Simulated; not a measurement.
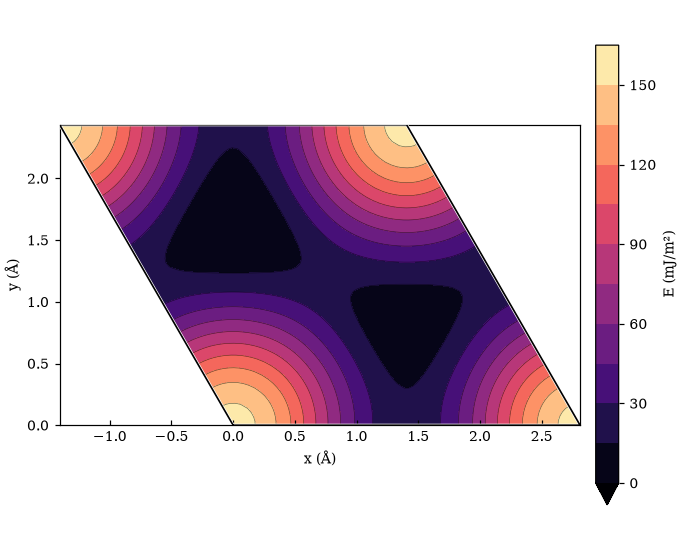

A bilayer of two NiO₂ sheets (1T type) (6 atoms in the cell). The upper layer of a bilayer is slid over the lower one; relaxed at each slide: nothing; the origin of the map has O4 above O3; the distance between the facing planes is held at 2.55 Å. Places are given modulo a cell vector. The map is drawn in real space over the plane of the slide. Grid: 6 × 6 points; 10 points were computed and 26 follow by symmetry. Energies: mJ/m², counted from the lowest grid point. At a held distance the lowest stacking need not be the one that binds best once the distance relaxes. Method: DFT PBE+D3(BJ), scalar-relativistic, plane waves, PAW. Settings: cutoff 420 eV, k-mesh 12×12×1, gaussian smearing 0.05 eV, no spin polarisation.

Drawn: filled contours, the outline of one cell of the plane. Between grid points the surface is interpolated.

The lowest grid point is at (2/6, 4/6) of the cell vectors. A higher local minimum lies near (4/6, 2/6) of the cell vectors (4.9 mJ/m² above the lowest at that grid point). The highest grid point, (0/6, 0/6) of the cell vectors, lies 156 mJ/m² above the lowest. On the interpolated surface the easiest way out of the lowest well to the well at (4/6, 2/6) of the cell vectors passes a barrier of about 18 mJ/m². Facing atoms of the upper layer at the lowest point: O above O of a deeper plane, the Ni behind them above Ni; at the highest: O above O, the Ni behind them above O.

The scan is repeated with another setting: the distance between the facing planes is held at 2.80 Å; all else is set up alike.

### How does the landscape change?

The minimum (interpolated where it lies between grid points) moves from (2/6, 4/6) of the cell vectors to (4/6, 2/6) of the cell vectors. The span from the lowest to the highest grid point shrinks from 156 to 60 mJ/m². The easiest pass out of the lowest well goes from about 18 to about 6.6 mJ/m² on the interpolated surfaces. Higher wells of the new map: (2/6, 4/6) of the cell vectors, 1 mJ/m² up (that grid point lay 0 mJ/m² up before). Further apart, the short-range repulsion between facing atoms, which depends on the stacking, fades. In the new map: facing atoms of the upper layer at the lowest point: O above Ni of a deeper plane, the Ni behind them above O; at the highest: O above O, the Ni behind them above O.

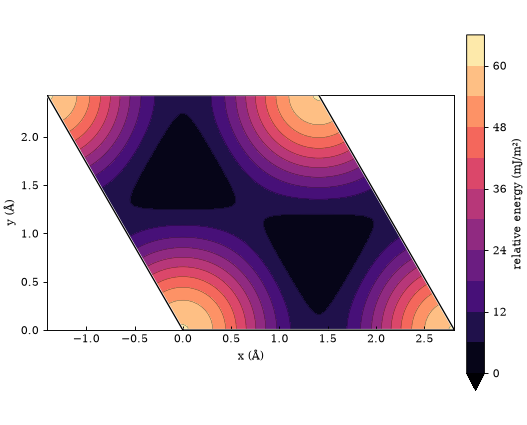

The map after the change, on a colour scale of its own. Drawn: filled contours, the outline of one cell of the plane. Between grid points the surface is interpolated.

Time and hardware: of two timed runs behind this (inputs of 6 atoms), the shorter took 4.1 min of wall time and the longer 6.3 min, on one thread of AMD EPYC 7R43 (Zen 3) or Intel Xeon Platinum 8488C (Sapphire Rapids). Launch command: `dft run input.yaml --threads 1 --pin off --max-ram 3072MiB --backend cpu --events-out ev --progress --plain --runs-dir out`. The hosts were shared, and the program was a development build.
